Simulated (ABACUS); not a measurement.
# Run report: TiO2, band-structure run

TiO2 (6 atoms in the cell), set up with Kohn-Sham DFT of a periodic cell, PBEsol, SSSP 1.3 efficiency PBE (ABACUS 3.10.1).

The structure derives from an entry of the Crystallography Open Database.

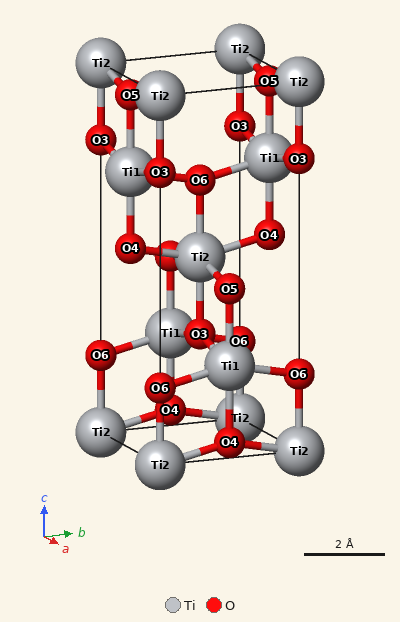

The input geometry (ball-and-stick view of the cell 2 times as large as that of the calculation, set on its symmetry axes, seen slightly off an axis; atoms are numbered from 1 in the order of the input). An atom can appear more than once, as a periodic image.

**What the run reported**

| quantity | value |
| --- | --- |
| outcome | refused by the program |
| space group (tolerance 0.01 Å) | I4₁/amd (141) |
| electrons treated | 48 |
| hardware | 4 threads of Intel Xeon (Granite Rapids), 32 GiB of memory available, shared host |

**Diagnosis**

The program refused the input: “PAW POTENTIAL IS NOT SUPPORTED”

**Input file**
```python
"""ABACUS run from a structure file: ASE reads it, the script writes STRU, KPT and INPUT."""
import re
import subprocess
import spglib
from ase import Atoms
from ase.io import read
from ase.units import Bohr

atoms = read("TiO2.cif")
cell, frac, numbers = spglib.standardize_cell((atoms.cell[:], atoms.get_scaled_positions(), atoms.numbers), to_primitive=True, symprec=1e-4)
atoms = Atoms(numbers=numbers, cell=cell, scaled_positions=frac, pbc=True)  # the primitive cell
atoms = atoms[(-atoms.numbers).argsort(kind="stable")]  # ABACUS lists atoms element by element
pseudo = {'Ti': 'ti_pbe_v1.4.uspp.F.UPF', 'O': 'O.pbe-n-kjpaw_psl.0.1.UPF'}
orbital = {}
magmoms = None
kmesh = [8, 8, 8]
params = {
    'suffix': 'TiO2',
    'calculation': 'scf',
    'basis_type': 'pw',
    'pseudo_dir': './',
    'symmetry': 1,
    'dft_functional': 'pbesol',
    'ecutwfc': 55,
    'pseudo_rcut': 10,
    'nspin': 1,
    'nbands': 35,
    'ks_solver': 'dav',
    'smearing_method': 'fd',
    'smearing_sigma': 0.00367493,
    'scf_thr': 1e-08,
    'scf_nmax': 100,
    'mixing_type': 'broyden',
    'mixing_beta': 0.7,
    'cal_force': 1,
    'cal_stress': 1,
    'ecutrho': 440,
    'out_chg': 1,
    'kpar': 4,
}

symbols = atoms.get_chemical_symbols()
elements = list(dict.fromkeys(symbols))
lines = ["ATOMIC_SPECIES"] + [f"{e} {atoms.get_masses()[symbols.index(e)]:.4f} {pseudo[e]}" for e in elements]
if orbital:
    lines += ["", "NUMERICAL_ORBITAL"] + [orbital[e] for e in elements]
lines += ["", "LATTICE_CONSTANT", f"{1 / Bohr:.10f}", "", "LATTICE_VECTORS"]
lines += [" ".join(f"{x:.10f}" for x in v) for v in atoms.cell]
lines += ["", "ATOMIC_POSITIONS", "Direct"]
for e in elements:
    lines += ["", e, "0.0", str(symbols.count(e))]
    for i, p in enumerate(atoms.get_scaled_positions(wrap=False)):
        if symbols[i] == e:
            mag = "" if magmoms is None else " mag " + " ".join(str(x) for x in (magmoms[i] if isinstance(magmoms[i], list) else [magmoms[i]]))
            lines.append(" ".join(f"{x:.10f}" for x in p) + " 1 1 1" + mag)
open("STRU", "w").write("\n".join(lines) + "\n")
open("KPT", "w").write("K_POINTS\n0\nGamma\n%d %d %d 0 0 0\n" % tuple(kmesh))
open("INPUT", "w").write("INPUT_PARAMETERS\n" + "".join(f"{k:<20s}{v}\n" for k, v in params.items()))

done = subprocess.run(['mpirun', '-np', '4', 'abacus'])
if done.returncode:
    raise SystemExit(done.returncode)
log = open("OUT.TiO2/running_scf.log").read()
print("final energy (eV):", re.findall(r"FINAL_ETOT_IS (\S+)", log))
```

**File TiO2.cif**
```
data_TiO2
_cell_length_a 3.78420000
_cell_length_b 3.78420000
_cell_length_c 9.51460000
_cell_angle_alpha 90.00000000
_cell_angle_beta 90.00000000
_cell_angle_gamma 90.00000000
_space_group_name_H-M_alt 'I4_1/amd'
_space_group_name_Hall 'I 4bw 2bw -1bw'
_space_group_IT_number 141
loop_
_space_group_symop_operation_xyz
'x,y,z'
'-y,x+1/2,z+1/4'
'-x+1/2,-y+1/2,z+1/2'
'y+1/2,-x,z+3/4'
'x,-y+1/2,-z+1/4'
'-y,-x,-z'
'-x+1/2,y,-z+3/4'
'y+1/2,x+1/2,-z+1/2'
'-x,-y+1/2,-z+1/4'
'y,-x,-z'
'x+1/2,y,-z+3/4'
'-y+1/2,x+1/2,-z+1/2'
'-x,y,z'
'y,x+1/2,z+1/4'
'x+1/2,-y+1/2,z+1/2'
'-y+1/2,-x,z+3/4'
'x+1/2,y+1/2,z+1/2'
'-y+1/2,x,z+3/4'
'-x,-y,z'
'y,-x+1/2,z+1/4'
'x+1/2,-y,-z+3/4'
'-y+1/2,-x+1/2,-z+1/2'
'-x,y+1/2,-z+1/4'
'y,x,-z'
'-x+1/2,-y,-z+3/4'
'y+1/2,-x+1/2,-z+1/2'
'x,y+1/2,-z+1/4'
'-y,x,-z'
'-x+1/2,y+1/2,z+1/2'
'y+1/2,x,z+3/4'
'x,-y,z'
'-y,-x+1/2,z+1/4'
loop_
_atom_site_label
_atom_site_type_symbol
_atom_site_symmetry_multiplicity
_atom_site_Wyckoff_symbol
_atom_site_fract_x
_atom_site_fract_y
_atom_site_fract_z
_atom_site_occupancy
Ti1 Ti 4 a 0.0000000000 0.5000000000 0.2500000000 1
O1 O 8 e 0.5000000000 0.5000000000 0.2919000000 1
```

**File INPUT**
```
INPUT_PARAMETERS
suffix              TiO2
calculation         scf
basis_type          pw
pseudo_dir          ./
symmetry            1
dft_functional      pbesol
ecutwfc             55
pseudo_rcut         10
nspin               1
nbands              35
ks_solver           dav
smearing_method     fd
smearing_sigma      0.00367493
scf_thr             1e-08
scf_nmax            100
mixing_type         broyden
mixing_beta         0.7
cal_force           1
cal_stress          1
ecutrho             440
out_chg             1
kpar                4
```

**File STRU**
```
ATOMIC_SPECIES
Ti 47.8670 ti_pbe_v1.4.uspp.F.UPF
O 15.9990 O.pbe-n-kjpaw_psl.0.1.UPF

LATTICE_CONSTANT
1.8897261258

LATTICE_VECTORS
-1.8921000000 1.8921000000 4.7573000000
1.8921000000 -1.8921000000 4.7573000000
1.8921000000 1.8921000000 -4.7573000000

ATOMIC_POSITIONS
Direct

Ti
0.0
2
0.7500000000 0.2500000000 0.5000000000 1 1 1
0.0000000000 -0.0000000000 0.0000000000 1 1 1

O
0.0
4
0.7919000000 0.7919000000 0.0000000000 1 1 1
0.5419000000 0.0419000000 0.5000000000 1 1 1
0.9581000000 0.4581000000 0.5000000000 1 1 1
0.2081000000 0.2081000000 0.0000000000 1 1 1
```

**File KPT**
```
K_POINTS
0
Gamma
8 8 8 0 0 0
```

Launched with:
```bash
OMP_NUM_THREADS=1 python run_abacus.py > log
```

**The program's output**
```
ABACUS v3.10.1

               Atomic-orbital Based Ab-initio Computation at UStc

 ------------------------------------------------------------------------------------

 READING GENERAL INFORMATION
                           global_out_dir = OUT.TiO2/
                           global_in_card = INPUT
                               pseudo_dir = ./
                              orbital_dir =
                                    DSIZE = 4
                                    GSIZE = 1

 READING UNITCELL INFORMATION
                                    ntype = 2
                  lattice constant (Bohr) = 1.88973
              lattice constant (Angstrom) = 1

 READING ATOM TYPE 1
                               atom label = Ti
                      L=0, number of zeta = 1
                      L=1, number of zeta = 1
                      L=2, number of zeta = 1
             number of atom for this type = 2

 READING ATOM TYPE 2
                               atom label = O
                      L=0, number of zeta = 1
                      L=1, number of zeta = 1
                      L=2, number of zeta = 1
             number of atom for this type = 4

                        TOTAL ATOM NUMBER = 6
DIRECT COORDINATES
    atom                   x                   y                   z     mag                  vx                  vy                  vz
taud_Ti1            0.7500000000        0.2500000000        0.5000000000  0.0000        0.0000000000        0.0000000000        0.0000000000
taud_Ti2            0.0000000000        0.0000000000        0.0000000000  0.0000        0.0000000000        0.0000000000        0.0000000000
taud_O1            0.7919000000        0.7919000000        0.0000000000  0.0000        0.0000000000        0.0000000000        0.0000000000
taud_O2            0.5419000000        0.0419000000        0.5000000000  0.0000        0.0000000000        0.0000000000        0.0000000000
taud_O3            0.9581000000        0.4581000000        0.5000000000  0.0000        0.0000000000        0.0000000000        0.0000000000
taud_O4            0.2081000000        0.2081000000        0.0000000000  0.0000        0.0000000000        0.0000000000        0.0000000000

                          Volume (Bohr^3) = 459.733
                             Volume (A^3) = 68.1253

 Lattice vectors: (Cartesian coordinate: in unit of a_0)
              -1.8921             +1.8921             +4.7573
              +1.8921             -1.8921             +4.7573
              +1.8921             +1.8921             -4.7573
 Reciprocal vectors: (Cartesian coordinate: in unit of 2 pi/a_0)
                   +0           +0.264257           +0.105102
            +0.264257                  +0           +0.105102
            +0.264257           +0.264257                  +0
 The esolver type has been set to : ksdft_pw

                PAO radial cut off (Bohr) = 10

 Read in pseudopotential file is ti_pbe_v1.4.uspp.F.UPF
                     pseudopotential type = US
          exchange-correlation functional = PBE
                 nonlocal core correction = 1
                        valence electrons = 12
                                     lmax = 2
                           number of zeta = 4
                     number of projectors = 6
                           L of projector = 0
                           L of projector = 0
                           L of projector = 1
                           L of projector = 1
                           L of projector = 2
                           L of projector = 2
 XC functional updated to : pbesol
          exchange-correlation functional = PBESOL
 !!!!!!!!!!!!!!!!!!!!!!!!!!!!!!!!!!!!!!!!!!!!!!!!!!!!!!!!!
                         NOTICE
 !!!!!!!!!!!!!!!!!!!!!!!!!!!!!!!!!!!!!!!!!!!!!!!!!!!!!!!!!

 PAW POTENTIAL IS NOT SUPPORTED
 CHECK IN FILE : OUT.TiO2/warning.log

 !!!!!!!!!!!!!!!!!!!!!!!!!!!!!!!!!!!!!!!!!!!!!!!!!!!!!!!!!
                         NOTICE
 !!!!!!!!!!!!!!!!!!!!!!!!!!!!!!!!!!!!!!!!!!!!!!!!!!!!!!!!!
 Check in file : OUT.TiO2/warning.log
```

**Standard output**
```
ABACUS v3.10.1

               Atomic-orbital Based Ab-initio Computation at UStc

 dft_functional readin is: pbesol
 dft_functional in pseudopot file is: PBE
 Please make sure this is what you need

 !!!!!!!!!!!!!!!!!!!!!!!!!!!!!!!!!!!!!!!!!!!!!!!!!!!!!!!!!
                         NOTICE
 !!!!!!!!!!!!!!!!!!!!!!!!!!!!!!!!!!!!!!!!!!!!!!!!!!!!!!!!!

 PAW POTENTIAL IS NOT SUPPORTED
 CHECK IN FILE : OUT.TiO2/warning.log

 !!!!!!!!!!!!!!!!!!!!!!!!!!!!!!!!!!!!!!!!!!!!!!!!!!!!!!!!!
                         NOTICE
 !!!!!!!!!!!!!!!!!!!!!!!!!!!!!!!!!!!!!!!!!!!!!!!!!!!!!!!!!
```

The PBEsol band structure behind this (6 atoms in its input) lasted 0.56 s of wall time on 4 MPI ranks of Intel Xeon 6975P-C (Granite Rapids). The machine was shared with other jobs, which can slow a run.
